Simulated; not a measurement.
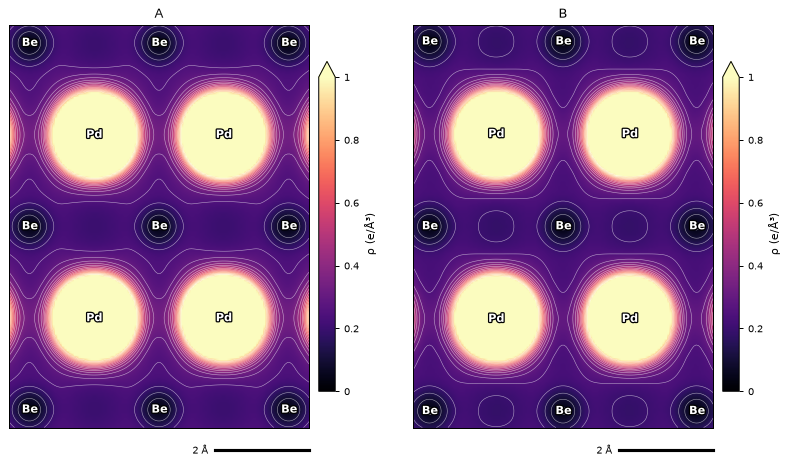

BePd. The valence pseudo-density of two cells that differ in size and shape, on the (011) plane of each (indices in the axes of the calculation cell), at one length scale and on one colour scale: B has 11.1 Å³ an atom and A 10.6.

Theory: DFT PBEsol, scalar-relativistic, plane waves, PAW.

The density is the valence pseudo-density of a PAW calculation; it isn't the true density close to the nuclei.

The larger cell:

```xyz
2
Lattice="2.8552 0.0000 0.0000 0.0000 2.8552 0.0000 0.0000 0.0000 2.7286" Properties=species:S:1:pos:R:3 pbc="T T T"
Be    0.0000    0.0000    0.0000
Pd    1.4276    1.4276    1.3643
```

The smaller cell: a = 2.771 Å, b = 2.771 Å, c = 2.771 Å, α = 90.00°, β = 90.00°, γ = 90.00°.

Question: What does the compression do to the bonding and the properties?

Answer: From the larger cell to the smaller, the shortest Be–Pd contact goes from 2.44 to 2.40 Å, and the density at its midpoint from 0.37 to 0.39 e/Å³; the pressure goes from −2.4 to 6 GPa.

Cost: of two timed runs behind this (PBEsol single point; inputs of 2 atoms), the shorter took 3 s of wall time and the longer 7.1 s, on one thread of Arm Neoverse V2. The hosts were shared, and the program was a development build.
